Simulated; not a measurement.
**Run report: Cd₁₅AuTe₁₆ (charge −1), geometry relaxation (part 2 of 3)**

Continued. System: Cd₁₅AuTe₁₆ (defect cell, 32 atoms in the cell, total charge −1). Method: DFT PBEsol, scalar-relativistic, plane waves, PAW, no spin polarisation; cutoff 420 eV, 2×2×2 k-mesh, Gaussian smearing of 0.01 eV. The structure derives from a Materials Project entry. It belongs to a series of runs on one base structure; here: Au on a Cd site (a), charge -1, atoms relaxed at the host's cell.

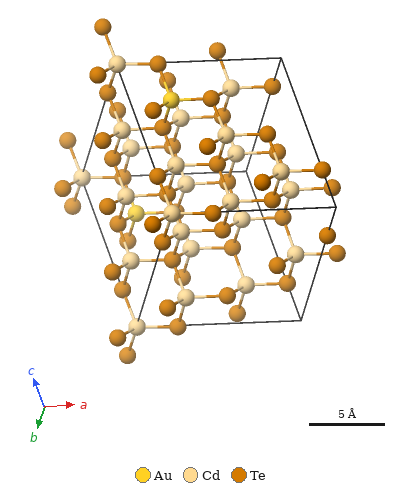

*The geometry at step 3 of the log (ball-and-stick view of the cell of the calculation, seen at an oblique angle; bonded neighbours outside the cell are drawn too).*

Output, continued
```
  k-point 0: bands = ["-96.9009", "-94.7630", "-94.7630", "-94.7630", "-94.7098", "-94.7097", "-94.7096", "-94.7095", "-94.7094", "-94.7092", ... 136 levels left out ..., "-3.7115", "-3.7114", "-3.4618", "-3.4601", "-3.4600", "-3.4598", "-3.4596", "-3.4595", "-3.4590", "-3.4589", "-3.4588", "-3.3872", "-3.3847", "-3.3847", "-0.9428", "-0.9428", "-0.9427", "-0.9410", "-0.9410", "-0.9252", "-0.9252", "-0.9251", "-0.8981", "-0.8867", "-0.8867", "-0.8866", "-0.8793", "-0.8793", "-0.8792",
      "-0.8726", "-0.8726", "-0.8679", "-0.8678", "-0.8678", "-0.8659", "-0.8659", "-0.8658", "-0.8509", "-0.8509", "-0.8459", "-0.8459", "-0.8454", "-0.8443", "-0.7939", "-0.7938", "-0.7938", "-0.7804", "-0.7744", "-0.7743", "-0.7743", "-0.7739", "-0.7738", "-0.7738", "-0.7474", "-0.7470", "-0.7470", "-0.7468", "-0.7338", "-0.7338", "-0.7222", "-0.7222", "-0.7219", "-0.7202", "-0.7201", "-0.7200", "-0.7034", "-0.7033", "-0.7032", "-0.6993",
      "-0.6993", "-0.6960", "-0.6960", "-0.6955", "-0.6915", "-0.6912", "-0.6912", "-0.6911", "-0.4400", "-0.4393", "-0.4393", "-0.3429", "-0.3429", "-0.3363", "-0.3362", "-0.3360", "-0.3355", "-0.3353", "-0.3353", "-0.3339", "3.0383", "3.0385", "3.0388", "3.1191", "3.1192", "3.1654", "3.1658", "3.1660", "3.1880", "3.1882", "3.1891", "3.1911", "3.7863", "3.7894", "3.7896", "4.1706", "4.1709", "4.5623", "4.6692", "4.6693",
      "4.6697", "5.1505", "5.1846", "5.1851", "5.1852", "5.1885", "5.1889", "5.1891", "5.3359", "5.3360", "5.3367", "5.3925", "5.3926", "5.8636", "5.8639", "5.8641", "5.8935", "5.9062", "5.9063", "5.9065", "5.9869", "5.9870", "6.1557", "6.1585", "6.1587", "6.8215", "6.8217", "6.8219", "6.8758", "6.8759", "7.3017", "7.3038", "7.3041", "9.1601", "9.1605", "9.1606", "9.2043", "10.1402", "10.1405", "10.1411",
      "10.1486", "10.1488", "10.1499", "10.1743", "10.1745", "10.2114", "10.2116", "10.2121", "10.3638", "11.5928", "11.5954", "11.5955", "11.6663", "11.6693", "11.6695", "11.7068", "11.7069", "11.8101", "11.8105", "11.8111", "11.9546", "12.3592", "12.3593", "12.3702", "12.3702", "12.3706", "12.4545", "12.4550", "12.4556", "12.5525", "12.6132", "12.6136", "12.6156", "13.3066", "13.3069", "13.3085", "13.3534", "13.3643", "13.3644", "13.3649",
      "13.4337", "13.4338", "13.4607", "13.4608", "13.4650", "13.8974", "13.9018", "13.9023", "13.9026", "13.9938", "13.9941"]
  k-point 1: bands = ["-96.9009", "-94.7630", "-94.7630", "-94.7630", "-94.7098", "-94.7097", "-94.7096", "-94.7095", "-94.7094", "-94.7092", ... 136 levels left out ..., "-3.6147", "-3.6013", "-3.6009", "-3.5227", "-3.5099", "-3.5060", "-3.5058", "-3.4621", "-3.4343", "-3.4215", "-3.4212", "-3.3792", "-3.3589", "-3.3577", "-0.9503", "-0.9502", "-0.9319", "-0.9233", "-0.9232", "-0.9231", "-0.9217", "-0.9102", "-0.9101", "-0.8991", "-0.8989", "-0.8918", "-0.8911", "-0.8901", "-0.8899",
      "-0.8884", "-0.8846", "-0.8845", "-0.8767", "-0.8657", "-0.8641", "-0.8640", "-0.8575", "-0.8575", "-0.8564", "-0.8558", "-0.8480", "-0.8340", "-0.8219", "-0.8217", "-0.8159", "-0.7873", "-0.7816", "-0.7803", "-0.7693", "-0.7613", "-0.7611", "-0.7589", "-0.7549", "-0.7408", "-0.7404", "-0.7328", "-0.7308", "-0.7279", "-0.7215", "-0.7132", "-0.7121", "-0.7120", "-0.7101", "-0.7081", "-0.7069", "-0.7066", "-0.7063", "-0.7049", "-0.7048",
      "-0.6976", "-0.6973", "-0.6969", "-0.6903", "-0.6845", "-0.6559", "-0.6557", "-0.6375", "-0.6372", "-0.4911", "-0.4677", "-0.4677", "-0.4421", "-0.4120", "-0.3045", "-0.3037", "-0.3036", "-0.2596", "-0.2313", "-0.2312", "2.9726", "2.9803", "3.0324", "3.0481", "3.0483", "3.1188", "3.1351", "3.1498", "3.1732", "3.1742", "3.3250", "3.6252", "3.6276", "3.7893", "3.9871", "4.1912", "4.2820", "4.3794", "4.4235", "4.4237",
      "4.8258", "4.8264", "4.8822", "4.8971", "5.2234", "5.2492", "5.2502", "5.2691", "5.6269", "5.6275", "5.7558", "5.7570", "5.7699", "5.7700", "5.7800", "5.7948", "5.7949", "5.8153", "5.8954", "5.9565", "5.9935", "5.9953", "6.2218", "6.4270", "6.4521", "6.4521", "6.4855", "6.6072", "6.6637", "6.6647", "6.9747", "7.2260", "7.2270", "9.2553", "9.6997", "9.7000", "9.7050", "9.7314", "9.8622", "10.2084",
      "10.2778", "10.3228", "10.3231", "10.3742", "10.5080", "10.5090", "10.5236", "10.5983", "10.8138", "10.8298", "10.8302", "11.0123", "11.1330", "11.1873", "11.2248", "11.2307", "11.2318", "12.0768", "12.1290", "12.1298", "12.1608", "12.1668", "12.1674", "12.1923", "12.3541", "12.4164", "12.4170", "12.5684", "12.6081", "12.6085", "12.6660", "12.6667", "12.6803", "12.6921", "12.6976", "12.7504", "12.7710", "12.8944", "12.8946", "13.4775",
      "13.5040", "13.5045", "13.7330", "13.9712", "13.9713", "13.9843", "14.0151", "14.6050", "14.6474", "14.6490", "14.6800"]
  k-point 2: bands = ["-96.9009", "-94.7630", "-94.7630", "-94.7630", "-94.7098", "-94.7097", "-94.7096", "-94.7095", "-94.7094", "-94.7092", ... 136 levels left out ..., "-3.6147", "-3.6012", "-3.6009", "-3.5227", "-3.5099", "-3.5060", "-3.5058", "-3.4621", "-3.4343", "-3.4215", "-3.4213", "-3.3793", "-3.3589", "-3.3577", "-0.9503", "-0.9502", "-0.9319", "-0.9234", "-0.9232", "-0.9231", "-0.9217", "-0.9102", "-0.9101", "-0.8991", "-0.8989", "-0.8918", "-0.8910", "-0.8901", "-0.8899",
      "-0.8884", "-0.8846", "-0.8845", "-0.8767", "-0.8657", "-0.8641", "-0.8641", "-0.8575", "-0.8575", "-0.8564", "-0.8558", "-0.8480", "-0.8340", "-0.8219", "-0.8217", "-0.8159", "-0.7873", "-0.7816", "-0.7803", "-0.7694", "-0.7613", "-0.7612", "-0.7589", "-0.7549", "-0.7407", "-0.7404", "-0.7328", "-0.7308", "-0.7279", "-0.7215", "-0.7132", "-0.7121", "-0.7120", "-0.7101", "-0.7081", "-0.7068", "-0.7067", "-0.7063", "-0.7049", "-0.7048",
      "-0.6975", "-0.6973", "-0.6969", "-0.6903", "-0.6845", "-0.6559", "-0.6557", "-0.6375", "-0.6372", "-0.4911", "-0.4677", "-0.4677", "-0.4421", "-0.4120", "-0.3045", "-0.3037", "-0.3036", "-0.2596", "-0.2313", "-0.2312", "2.9726", "2.9803", "3.0325", "3.0481", "3.0483", "3.1188", "3.1352", "3.1498", "3.1734", "3.1741", "3.3250", "3.6252", "3.6274", "3.7894", "3.9872", "4.1911", "4.2820", "4.3796", "4.4234", "4.4235",
      "4.8257", "4.8263", "4.8823", "4.8972", "5.2234", "5.2493", "5.2503", "5.2690", "5.6268", "5.6275", "5.7560", "5.7570", "5.7700", "5.7700", "5.7800", "5.7947", "5.7949", "5.8153", "5.8954", "5.9567", "5.9936", "5.9952", "6.2216", "6.4270", "6.4521", "6.4521", "6.4855", "6.6072", "6.6638", "6.6647", "6.9743", "7.2263", "7.2271", "9.2552", "9.6997", "9.7000", "9.7050", "9.7313", "9.8621", "10.2082",
      "10.2779", "10.3227", "10.3233", "10.3748", "10.5081", "10.5089", "10.5237", "10.5981", "10.8138", "10.8300", "10.8301", "11.0123", "11.1329", "11.1873", "11.2248", "11.2306", "11.2319", "12.0767", "12.1287", "12.1297", "12.1607", "12.1671", "12.1677", "12.1923", "12.3540", "12.4164", "12.4170", "12.5684", "12.6084", "12.6084", "12.6658", "12.6667", "12.6803", "12.6919", "12.6976", "12.7506", "12.7711", "12.8945", "12.8946", "13.4775",
      "13.5039", "13.5045", "13.7330", "13.9712", "13.9712", "13.9843", "14.0152", "14.6051", "14.6472", "14.6491", "14.6803"]
  k-point 3: bands = ["-96.9009", "-94.7630", "-94.7630", "-94.7630", "-94.7098", "-94.7097", "-94.7096", "-94.7095", "-94.7094", "-94.7092", ... 136 levels left out ..., "-3.6147", "-3.6011", "-3.6010", "-3.5227", "-3.5099", "-3.5060", "-3.5058", "-3.4621", "-3.4343", "-3.4214", "-3.4213", "-3.3792", "-3.3589", "-3.3577", "-0.9503", "-0.9502", "-0.9319", "-0.9233", "-0.9232", "-0.9231", "-0.9217", "-0.9102", "-0.9102", "-0.8990", "-0.8989", "-0.8918", "-0.8910", "-0.8901", "-0.8899",
      "-0.8884", "-0.8846", "-0.8845", "-0.8767", "-0.8657", "-0.8641", "-0.8640", "-0.8575", "-0.8575", "-0.8564", "-0.8558", "-0.8480", "-0.8340", "-0.8219", "-0.8217", "-0.8159", "-0.7873", "-0.7816", "-0.7803", "-0.7693", "-0.7613", "-0.7612", "-0.7589", "-0.7549", "-0.7408", "-0.7404", "-0.7328", "-0.7308", "-0.7279", "-0.7215", "-0.7132", "-0.7121", "-0.7120", "-0.7101", "-0.7081", "-0.7068", "-0.7067", "-0.7063", "-0.7049", "-0.7048",
      "-0.6975", "-0.6973", "-0.6969", "-0.6903", "-0.6845", "-0.6559", "-0.6557", "-0.6375", "-0.6372", "-0.4911", "-0.4677", "-0.4677", "-0.4421", "-0.4120", "-0.3045", "-0.3037", "-0.3036", "-0.2596", "-0.2313", "-0.2312", "2.9726", "2.9803", "3.0323", "3.0481", "3.0484", "3.1188", "3.1351", "3.1498", "3.1734", "3.1740", "3.3250", "3.6253", "3.6274", "3.7893", "3.9871", "4.1912", "4.2820", "4.3794", "4.4235", "4.4237",
      "4.8258", "4.8264", "4.8822", "4.8971", "5.2234", "5.2492", "5.2502", "5.2691", "5.6268", "5.6276", "5.7558", "5.7570", "5.7699", "5.7700", "5.7800", "5.7947", "5.7949", "5.8153", "5.8954", "5.9565", "5.9936", "5.9952", "6.2218", "6.4270", "6.4521", "6.4521", "6.4855", "6.6072", "6.6638", "6.6646", "6.9747", "7.2260", "7.2270", "9.2553", "9.6999", "9.7000", "9.7049", "9.7313", "9.8622", "10.2084",
      "10.2778", "10.3226", "10.3234", "10.3742", "10.5080", "10.5090", "10.5235", "10.5983", "10.8138", "10.8298", "10.8302", "11.0123", "11.1330", "11.1873", "11.2248", "11.2305", "11.2320", "12.0768", "12.1288", "12.1301", "12.1608", "12.1668", "12.1674", "12.1923", "12.3541", "12.4165", "12.4170", "12.5684", "12.6081", "12.6085", "12.6659", "12.6669", "12.6803", "12.6921", "12.6976", "12.7504", "12.7710", "12.8944", "12.8946", "13.4775",
      "13.5039", "13.5045", "13.7330", "13.9712", "13.9713", "13.9843", "14.0151", "14.6050", "14.6472", "14.6492", "14.6800"]
--- Relaxed structure (3 steps of the walk, 2 accepted, 0 SCFs on fresh bases) ---
  F+E_penalty+E_count = -246195.72653980 eV   max|allowed force component| = 7.595e-3 eV/Å
  atoms:
    - { symbol: Au, position: [0.24870876448937895, -0.0014698824365490526, 0.7481058993106562] }
    - { symbol: Cd, position: [0.5010628220012918, 0.7548448870750404, 0.7493009119611223] }
    - { symbol: Cd, position: [0.749663981808238, 0.49955441989034266, 0.7490400455018518] }
    - { symbol: Cd, position: [0.7496511086667783, -0.0006202145014826688, 0.24914082868349924] }
    - { symbol: Cd, position: [0.004869437010371291, 0.9996256479709055, 0.00040885718755795386] }
    - { symbol: Cd, position: [0.2498617135869045, 0.7547550102926721, 0.0005001459742971504] }
    - { symbol: Cd, position: [0.49463304158780225, 0.4956421609050913, -0.005889759883948751] }
    - { symbol: Cd, position: [0.7461383699210784, 0.24482342227155823, -0.005543500814010338] }
    - { symbol: Cd, position: [0.004779085822023854, 0.2508411385191476, 0.7492379624854117] }
    - { symbol: Cd, position: [0.5009995655425334, -0.0003550726399335572, 0.5043717452681155] }
    - { symbol: Cd, position: [0.753380887955018, 0.7483754393702722, 0.4979710505040472] }
    - { symbol: Cd, position: [-0.0014741716609405764, 0.7483946268536199, 0.25255358148859786] }
    - { symbol: Cd, position: [0.2496873646696938, 0.4995751522333178, 0.2491874077900463] }
    - { symbol: Cd, position: [0.49478900514091034, 0.24464030087115932, 0.24539713886045147] }
    - { symbol: Cd, position: [-0.0014157518590228945, 0.5030101150332, 0.4980419113932869] }
    - { symbol: Cd, position: [0.24981303123153797, 0.2508650466210547, 0.5042446412932005] }
    - { symbol: Te, position: [0.24979422552004282, 0.9996300659549386, -0.00884278588767684] }
    - { symbol: Te, position: [0.4989144789332747, 0.7494770267708094, -0.0016596259249229556] }
    - { symbol: Te, position: [0.7488460627609461, 0.49875676416669223, -0.000986338688294855] }
    - { symbol: Te, position: [0.7505539113895844, -0.0003751437221203857, 0.5000300937187594] }
    - { symbol: Te, position: [0.0005661468739252551, 0.999699297343692, 0.24999300346881442] }
    - { symbol: Te, position: [0.24987110670752755, 0.7504453446554651, 0.25005673153403735] }
    - { symbol: Te, position: [0.49964198050227393, 0.49875617461570976, 0.24834224485175488] }
    - { symbol: Te, position: [0.7489195615648971, 0.24941707647839134, 0.24842038435651598] }
    - { symbol: Te, position: [-0.0002441327021364681, 0.24880960580092032, -0.0015750639962076596] }
    - { symbol: Te, position: [0.4919096444886255, 0.999832914331219, 0.7494080779091716] }
    - { symbol: Te, position: [0.7505872552482921, 0.7504374260915656, 0.7492356841684933] }
    - { symbol: Te, position: [0.006953286982655307, 0.7566167622712572, 0.5062045278660029] }
    - { symbol: Te, position: [0.24992251794819598, 0.5005015056723711, 0.5000860573250435] }
    - { symbol: Te, position: [0.49892767141752725, 0.24875057827417796, 0.49912134070410147] }
    - { symbol: Te, position: [0.0005913142681554934, 0.5004710815593745, 0.7493473232019647] }
    - { symbol: Te, position: [0.24962132968261516, 0.24148671320611884, 0.7490713682882588] }
```

Run time: the PBEsol relaxation behind this (32 atoms in its input) took 82 s of wall time on 4 threads of AMD EPYC 9R45 (Zen 5), with a peak memory of 6.1 GiB. Command: `dft run input.yaml --threads 4 --pin off --max-ram 8192MiB --backend cpu --events-out ev --progress --plain --runs-dir out`. The machine was shared, and the program was a development build.
